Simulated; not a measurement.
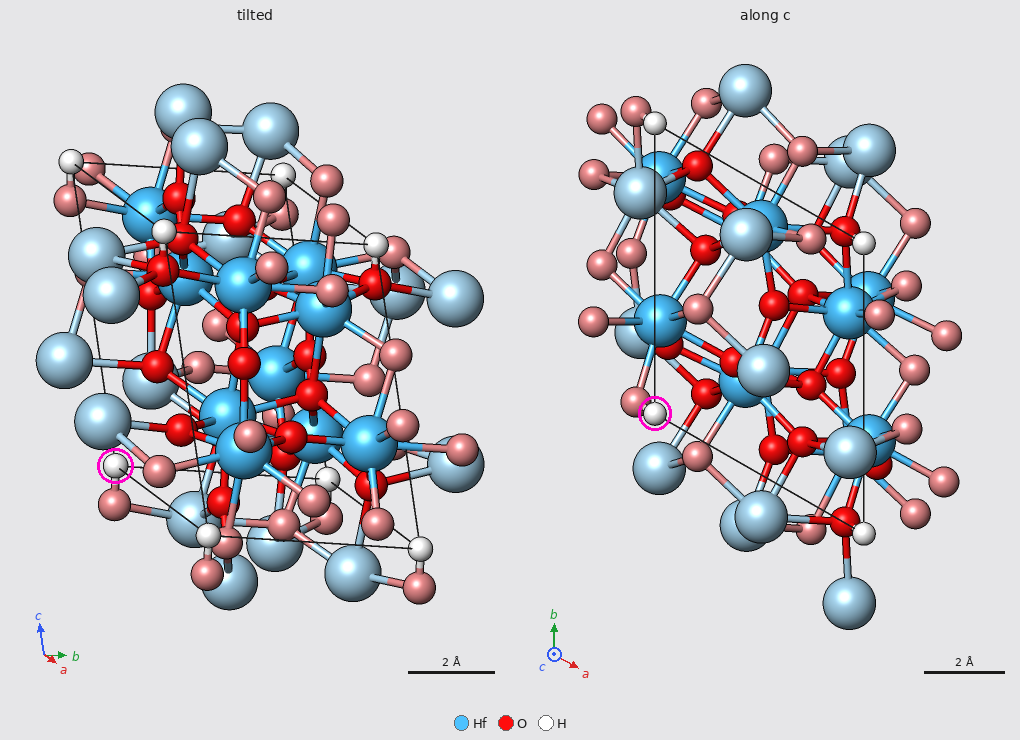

The figure gives a ball-and-stick picture of the atoms, viewed slightly off an axis and along the c axis. The simulation cell is drawn as a box. The first bonded neighbours in the surrounding cells are also shown, in fainter colours.

Cell: a = 6.783 Å, b = 7.335 Å, c = 7.335 Å, α = 90.57°, β = 116.24°, γ = 116.24°.

Bonds shown: H–O up to 1.27 Å, Hf–O up to 2.65 Å (cut-off distances).

The composition is Hf8HO16.

> Give the coordination environment of Hf.

Seven O at about 2.0 to 2.3 Å. Some metal-metal contacts may not be counted.

> What sits at the ringed site, and what is around it?

It is the only hydrogen atom in the cell, bonded to one O at about 1.0 Å.

> How far does the bonding extend?

The bonds build a three-dimensional framework.

Provenance: a structure listed in the Materials Project, repeated into a supercell with a point defect put in. The atoms were relaxed in a fixed cell with DFT PBE, scalar-relativistic, plane waves, PAW.

Run time: the PBE relaxation behind this (25 atoms in its input) took 70 s of wall time on 8 threads of Arm Neoverse V2, with a peak memory of 1.3 GiB. The host was shared, and the program was a development build.
